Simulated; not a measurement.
## Run report: AuC₂₄, nudged elastic band (part 3 of 3)

Continued. System: AuC₂₄ (slab, 25 atoms in the cell). Method: DFT PBE+D3(BJ), scalar-relativistic, plane waves, PAW, no spin polarisation; cutoff 420 eV, 6×6×1 k-mesh, Gaussian smearing of 0.1 eV. The structure derives from an entry of the Crystallography Open Database. The input holds or restrains some coordinates. It belongs to a series of runs on one base structure; here: climbing-image band for a hop of Au.

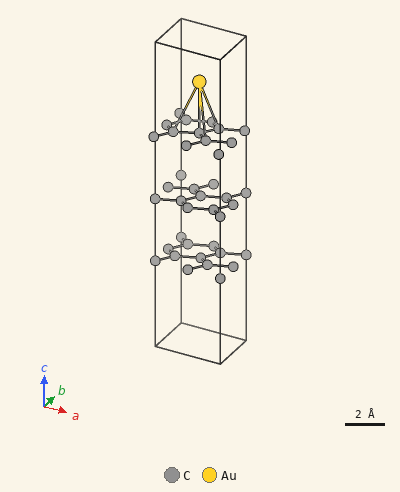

The input geometry (ball-and-stick view of the cell of the calculation, with the vacuum cut short, seen slightly off an axis).

**Output, continued**
```
  k-point 0: bands = ["-102.5006", "-54.0434", "-53.9962", "-53.9847", "-19.1859", "-19.0732", "-18.9668", "-13.8876", "-13.8872", "-13.8857", "-13.8356", "-13.8351", "-13.8308", "-13.7822", "-13.7704", "-13.7674", "-12.8435", "-12.8428", "-12.8417", "-12.8019", "-12.7988", "-12.7954", "-12.7481", "-12.7412", "-12.7273", "-7.8302", "-7.2181", "-6.5115", "-6.0194", "-6.0194", "-6.0194", "-5.9822", "-5.9816", "-5.9816", "-5.9370", "-5.9291", "-5.9208", "-2.6247", "-2.6245", "-2.5934", "-2.5920", "-2.5759", "-2.5316", "-2.3032", "-2.2355", "-2.1969", "-2.0801", "-1.9999", "-1.9186", "-1.7823", "-1.7641", "-1.7235", "-1.1950", "-1.1723", "-1.0825", "-1.0444", "-0.9901", "-0.2126", "1.9439", "1.9533", "1.9577", "2.1308", "2.1372", "2.1611", "2.4231", "2.4503", "2.4575", "3.9834", "4.7711", "5.4507", "5.9281", "6.9758", "7.3742", "7.6890", "7.6995", "7.7030", "7.8120", "7.8459", "7.8587", "7.9516", "7.9795", "7.9822", "8.0807"]
  k-point 1: bands = ["-102.5006", "-54.0434", "-53.9962", "-53.9847", "-19.0209", "-18.9092", "-18.8037", "-15.1813", "-15.0931", "-15.0079", "-14.3057", "-14.3054", "-14.2265", "-14.2255", "-14.1498", "-14.1464", "-12.1983", "-12.1980", "-12.1329", "-12.1295", "-12.0660", "-12.0576", "-11.3563", "-11.2876", "-11.2161", "-7.6303", "-7.0225", "-6.5059", "-6.5058", "-6.4654", "-6.4649", "-6.4151", "-6.4033", "-6.3206", "-5.8563", "-5.8189", "-5.7703", "-3.2782", "-3.2680", "-3.2440", "-3.1790", "-2.9648", "-2.9317", "-2.8990", "-2.8316", "-2.4303", "-2.4201", "-2.3348", "-2.1086", "-2.0844", "-1.7605", "-1.7493", "-1.1918", "-1.1504", "-1.1004", "-1.0270", "-0.9866", "-0.0851", "2.1727", "2.1767", "2.4105", "2.4209", "2.7184", "2.7330", "2.9039", "3.2232", "3.5938", "4.2045", "4.9904", "5.6692", "6.0640", "6.5855", "7.1820", "7.6588", "7.6912", "7.7909", "7.9313", "8.0556", "8.4307", "8.4311", "8.5813", "8.5825", "8.7203"]
  k-point 2: bands = ["-102.5006", "-54.0434", "-53.9962", "-53.9847", "-18.5278", "-18.4191", "-18.3162", "-16.5866", "-16.4892", "-16.3963", "-14.7280", "-14.7278", "-14.6430", "-14.6419", "-14.5607", "-14.5586", "-11.0248", "-11.0245", "-10.9632", "-10.9608", "-10.8999", "-10.8924", "-9.2460", "-9.1866", "-9.1212", "-7.6554", "-7.6553", "-7.6093", "-7.6084", "-7.5541", "-7.5446", "-7.0358", "-6.4417", "-5.7554", "-5.3812", "-5.3443", "-5.2969", "-4.9231", "-4.8839", "-4.8377", "-4.7448", "-4.2272", "-3.7609", "-3.7262", "-3.6854", "-3.6250", "-2.6917", "-2.6909", "-2.2927", "-2.2844", "-1.8192", "-1.8131", "-1.1748", "-1.1424", "-1.0812", "-1.0069", "-0.9969", "0.3054", "2.7128", "2.7160", "2.9705", "2.9800", "3.2379", "3.2456", "4.6979", "4.8728", "5.0884", "5.3994", "5.6023", "5.7026", "6.3333", "6.8073", "7.1414", "7.4930", "7.7247", "8.0428", "8.1668", "8.2123", "8.2635", "8.7083", "8.7355", "8.8289", "8.8834"]
  k-point 19: bands = ["-102.5006", "-54.0434", "-53.9962", "-53.9847", "-17.7140", "-17.7109", "-17.6162", "-17.6018", "-17.5207", "-17.4968", "-14.8771", "-14.8770", "-14.7908", "-14.7899", "-14.7070", "-14.7055", "-10.1324", "-10.1323", "-10.0884", "-10.0878", "-10.0422", "-10.0373", "-8.5561", "-8.5560", "-8.5171", "-8.5169", "-8.4590", "-8.4579", "-7.0319", "-7.0314", "-6.9860", "-6.9810", "-6.9392", "-6.9044", "-6.0836", "-6.0445", "-5.5430", "-5.4408", "-4.8648", "-4.7982", "-4.6446", "-4.6446", "-4.6089", "-4.6082", "-4.5705", "-4.5561", "-2.8048", "-2.8015", "-2.3758", "-2.3659", "-1.8616", "-1.8550", "-1.1739", "-1.1509", "-1.0526", "-1.0105", "-0.9932", "0.5922", "3.0490", "3.0522", "3.2750", "3.2878", "3.4496", "3.4589", "4.0548", "5.9412", "5.9717", "6.2179", "6.8996", "7.2035", "7.3551", "7.4489", "7.4676", "7.6126", "7.6295", "7.7895", "7.8474", "7.8902", "7.9316", "7.9784", "8.4092", "8.4169", "8.4939"]
this run last wrote the band of iteration 7 to [file]
--- NEB band (7 images, 7 band iterations, 266 SCF iterations) ---
  forward barrier  = 0.004861 eV
  backward barrier = 0.004511 eV
  lagrangian_above_aufbau_ev (what the smearing adds, to first order; not taken off the barriers): saddle image -0.009271 eV, end points -0.008713 and -0.009199 eV
  climbing image's point = of an order that was not read
  energies are F+E_penalty+E_count in eV, relative to image 0
  image     s (Å)  Δ vs image 0  max|band force component| (eV/Å)
      0    0.0000      0.000000                                 —
      1    0.5348      0.002504                          1.530e-2
      2    1.0696      0.004130                          2.642e-2
      3    1.6046     -0.000118                          3.699e-2
  *   4    2.1397      0.004861                          2.225e-2
      5    2.5576      0.002346                          1.235e-2
      6    2.9755      0.000350                                 —
  climbing-image geometry (image 4):
  cell:  # Å, volume = 541.7506 Å³
    - [4.9299593411, 0.0, 0.0]
    - [-2.4649796706, 4.269470029, 0.0]
    - [0.0, 0.0, 25.7384336285]
  atoms:
    - { symbol: C, position: [0.0, 0.0, 0.33024543599999995] }
    - { symbol: C, position: [0.0, 0.5, 0.33024543599999995] }
    - { symbol: C, position: [0.5, 0.0, 0.33024543599999995] }
    - { symbol: C, position: [0.5, 0.5, 0.33024543599999995] }
    - { symbol: C, position: [0.1666666667, 0.3333333333, 0.33024542679999996] }
    - { symbol: C, position: [0.16666666670000002, 0.8333333333, 0.33024542679999996] }
    - { symbol: C, position: [0.6666666667, 0.33333333336666665, 0.33024542679999996] }
    - { symbol: C, position: [0.6666666667000001, 0.8333333333, 0.33024542679999996] }
    - { symbol: C, position: [-0.005363940779594387, -0.00028713863848744796, 0.4615012981188726] }
    - { symbol: C, position: [-0.005356048851871548, 0.49971612508465907, 0.46152796900672144] }
    - { symbol: C, position: [0.4946275950810433, -0.0002971187413191718, 0.4615011962369013] }
    - { symbol: C, position: [0.49462759839234066, 0.4997116723358744, 0.4615029732339543] }
    - { symbol: C, position: [0.32797584094413834, 0.166380760093831, 0.4615048625671994] }
    - { symbol: C, position: [0.3279935063874697, 0.6663910884567974, 0.46150299255614624] }
    - { symbol: C, position: [0.8279793209002305, 0.16637201134335702, 0.46151506694407585] }
    - { symbol: C, position: [0.8279804247335792, 0.6663934410310902, 0.4615154822903772] }
    - { symbol: C, position: [-0.012834344206648713, 0.0051728528588652805, 0.5927141916236309] }
    - { symbol: C, position: [-0.01187585845989797, 0.5055944583182591, 0.5934559705104828] }
    - { symbol: C, position: [0.48685531756364264, 0.004660767555828761, 0.5926309773149562] }
    - { symbol: C, position: [0.48679817071808684, 0.5053713817009498, 0.592637683121027] }
    - { symbol: C, position: [0.1545492189395052, 0.33852180591327385, 0.5926089278543922] }
    - { symbol: C, position: [0.1545867583436637, 0.8392263295975727, 0.5926441564913435] }
    - { symbol: C, position: [0.6533947291998536, 0.3382673407461191, 0.5935778899604993] }
    - { symbol: C, position: [0.6542566755667703, 0.8386845120581008, 0.5927172943492284] }
    - { symbol: Au, position: [0.808593274048795, 0.4206180746855901, 0.7039291432590467] }
```

**The last band as extended XYZ (Å, eV, eV/Å)**
```
25
Lattice="4.9300 0.0000 0.0000 -2.4650 4.2695 0.0000 0.0000 0.0000 25.7384" Properties=species:S:1:pos:R:3:forces:R:3 image=0 energy=-19172.31662
C     0.0000    0.0000    8.5000    0.0004   0.0001   0.0109
C    -1.2325    2.1347    8.5000    0.0002   0.0003   0.0109
C     2.4650    0.0000    8.5000    0.0002   0.0001   0.0109
C     1.2325    2.1347    8.5000    0.0003   0.0002   0.0101
C     0.0000    1.4232    8.5000    0.0003   0.0002  -0.0107
C    -1.2325    3.5579    8.5000    0.0000   0.0000  -0.0110
C     2.4650    1.4232    8.5000   -0.0002   0.0002  -0.0107
C     1.2325    3.5579    8.5000    0.0000  -0.0002  -0.0107
C    -0.0106   -0.0061   11.8758   -0.0004   0.0004   0.0013
C    -1.2431    2.1286   11.8758    0.0002  -0.0006   0.0013
C     2.4544   -0.0061   11.8758    0.0000   0.0000   0.0011
C     1.2219    2.1286   11.8770   -0.0007  -0.0004   0.0004
C     1.2219    0.7054   11.8763   -0.0011   0.0001   0.0013
C    -0.0107    2.8402   11.8763   -0.0005  -0.0010   0.0012
C     3.6868    0.7055   11.8759   -0.0003  -0.0002   0.0014
C     2.4544    2.8402   11.8763   -0.0007  -0.0004   0.0015
C    -0.0763   -0.0439   15.2578   -0.0042  -0.0009   0.0006
C    -1.3087    2.0907   15.2578   -0.0029  -0.0031   0.0006
C     2.3888   -0.0439   15.2578   -0.0022  -0.0013  -0.0012
C     1.1563    2.0908   15.2995   -0.0072  -0.0042   0.0032
C    -0.0804    1.3768   15.2659    0.0054   0.0031  -0.0071
C    -1.3088    3.5138   15.2645    0.0048   0.0028  -0.0009
C     2.3927    1.3768   15.2654    0.0059   0.0001  -0.0010
C     1.1562    3.5185   15.2654    0.0030   0.0050  -0.0010
Au    1.1603    2.0931   18.0978   -0.0005  -0.0003  -0.0024
25
Lattice="4.9300 0.0000 0.0000 -2.4650 4.2695 0.0000 0.0000 0.0000 25.7384" Properties=species:S:1:pos:R:3:forces:R:3 image=2 energy=-19172.31249
C     0.0000    0.0000    8.5000    0.0002  -0.0001   0.0106
C    -1.2325    2.1347    8.5000    0.0004   0.0001   0.0107
C     2.4650    0.0000    8.5000    0.0001  -0.0003   0.0107
C     1.2325    2.1347    8.5000    0.0000   0.0000   0.0103
C     0.0000    1.4232    8.5000   -0.0002  -0.0001  -0.0102
C    -1.2325    3.5579    8.5000   -0.0003  -0.0002  -0.0103
C     2.4650    1.4232    8.5000   -0.0005  -0.0001  -0.0099
C     1.2325    3.5579    8.5000   -0.0003  -0.0003  -0.0102
C    -0.0091   -0.0050   11.8785    0.0002   0.0009   0.0000
C    -1.2415    2.1298   11.8786    0.0004   0.0009   0.0001
C     2.4559   -0.0050   11.8786    0.0002   0.0008   0.0002
C     1.2234    2.1298   11.8792    0.0001   0.0008  -0.0001
C     1.2234    0.7066   11.8789   -0.0001   0.0000   0.0000
C    -0.0091    2.8414   11.8785    0.0003  -0.0005  -0.0004
C     3.6884    0.7066   11.8786    0.0004  -0.0001  -0.0001
C     2.4560    2.8414   11.8789    0.0001  -0.0001   0.0001
C     0.0071    0.0271   15.2570   -0.0149   0.0095   0.0033
C    -1.2227    2.1629   15.2560   -0.0025   0.0173  -0.0052
C     2.4723    0.0242   15.2549   -0.0132  -0.0123   0.0069
C     1.2356    2.1640   15.2734   -0.0137   0.0158  -0.0266
C     0.0040    1.4506   15.2541    0.0145  -0.0026   0.0025
C    -1.2270    3.5858   15.2557    0.0258  -0.0088  -0.0029
C     2.4733    1.4495   15.2839   -0.0046   0.0030   0.0134
C     1.2378    3.5876   15.2537    0.0021  -0.0203   0.0048
Au    2.0264    1.7101   18.1072    0.0056  -0.0033   0.0020
25
Lattice="4.9300 0.0000 0.0000 -2.4650 4.2695 0.0000 0.0000 0.0000 25.7384" Properties=species:S:1:pos:R:3:forces:R:3 image=4 energy=-19172.31176
C     0.0000    0.0000    8.5000    0.0012   0.0001   0.0106
C    -1.2325    2.1347    8.5000    0.0013   0.0002   0.0103
C     2.4650    0.0000    8.5000    0.0012  -0.0001   0.0107
C     1.2325    2.1347    8.5000    0.0010   0.0003   0.0107
C     0.0000    1.4232    8.5000   -0.0011  -0.0003  -0.0103
C    -1.2325    3.5579    8.5000   -0.0010  -0.0004  -0.0103
C     2.4650    1.4232    8.5000   -0.0008  -0.0002  -0.0099
C     1.2325    3.5579    8.5000   -0.0010  -0.0003  -0.0104
C    -0.0257   -0.0012   11.8783    0.0002   0.0006  -0.0002
C    -1.2582    2.1335   11.8790    0.0002   0.0008  -0.0003
C     2.4392   -0.0013   11.8783    0.0002   0.0006   0.0000
C     1.2067    2.1335   11.8784    0.0002   0.0009  -0.0002
C     1.2068    0.7104   11.8784   -0.0011  -0.0002  -0.0003
C    -0.0256    2.8451   11.8784   -0.0009  -0.0004  -0.0004
C     3.6718    0.7103   11.8787   -0.0007  -0.0001   0.0000
C     2.4393    2.8451   11.8787   -0.0009  -0.0001  -0.0003
C    -0.0760    0.0221   15.2555    0.0168   0.0013  -0.0011
C    -1.3048    2.1586   15.2746    0.0002   0.0152  -0.0073
C     2.3887    0.0199   15.2534    0.0108  -0.0107   0.0015
C     1.1542    2.1577   15.2536    0.0120   0.0046  -0.0006
C    -0.0725    1.4453   15.2528   -0.0110   0.0000   0.0085
C    -1.3066    3.5831   15.2537   -0.0050  -0.0149  -0.0008
C     2.3874    1.4442   15.2778    0.0008   0.0046   0.0036
C     1.1581    3.5807   15.2556   -0.0221   0.0008  -0.0028
Au    2.9495    1.7958   18.1180   -0.0005  -0.0024  -0.0007
25
Lattice="4.9300 0.0000 0.0000 -2.4650 4.2695 0.0000 0.0000 0.0000 25.7384" Properties=species:S:1:pos:R:3:forces:R:3 image=6 energy=-19172.31627
C     0.0000    0.0000    8.5000   -0.0001   0.0000   0.0108
C    -1.2325    2.1347    8.5000    0.0000   0.0000   0.0101
C     2.4650    0.0000    8.5000    0.0001  -0.0001   0.0108
C     1.2325    2.1347    8.5000    0.0000   0.0001   0.0108
C     0.0000    1.4232    8.5000   -0.0002   0.0001  -0.0104
C    -1.2325    3.5579    8.5000    0.0000  -0.0002  -0.0104
C     2.4650    1.4232    8.5000    0.0002   0.0001  -0.0103
C     1.2325    3.5579    8.5000    0.0000   0.0000  -0.0106
C     0.0001    0.0001   11.8776    0.0000   0.0000  -0.0002
C    -1.2324    2.1348   11.8786    0.0000   0.0000  -0.0002
C     2.4651    0.0001   11.8775    0.0000   0.0000  -0.0003
C     1.2326    2.1348   11.8775    0.0000   0.0000  -0.0003
C     1.2326    0.7116   11.8776    0.0000   0.0000  -0.0002
C     0.0002    2.8464   11.8780    0.0002   0.0001  -0.0007
C     3.6976    0.7116   11.8780    0.0000  -0.0002  -0.0008
C     2.4650    2.8464   11.8780   -0.0002   0.0001  -0.0008
C    -0.0013   -0.0008   15.2503   -0.0154  -0.0089  -0.0013
C    -1.2337    2.1340   15.2878   -0.0035  -0.0020   0.0050
C     2.4631   -0.0010   15.2500    0.0142  -0.0064  -0.0008
C     1.2307    2.1335   15.2500    0.0016   0.0155  -0.0008
C     0.0022    1.4203   15.2562    0.0022  -0.0025   0.0068
C    -1.2338    3.5613   15.2562   -0.0010   0.0032   0.0068
C     2.4597    1.4201   15.2580   -0.0029  -0.0017   0.0036
C     1.2310    3.5571   15.2564    0.0018   0.0010   0.0016
Au    3.6358    2.0991   18.1209    0.0030   0.0017  -0.0181
```

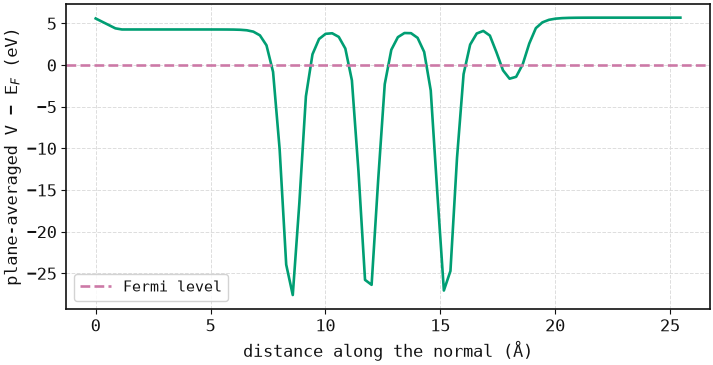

Plane average of the electrostatic potential energy of an electron across the cell, from the Fermi level. The vacuum level lies 5.69 eV above the Fermi level on the upper side and 4.27 eV on the lower.

**Key numbers**

| quantity | value |
| --- | --- |
| outcome | converged under the restraints of the input |
| highest image above the start | 0.005 eV |
| highest image above the end | 0.004 eV |
| electrons treated | 115 |
| wall time | 18 min (CPU time 47 min) |
| peak memory | 4.2 GiB |

Spin–orbit coupling is left out, which matters for Au. The order of the saddle point was not checked.

Hardware: 4 threads of Arm Neoverse V2. The host was shared, and the program was a development build.
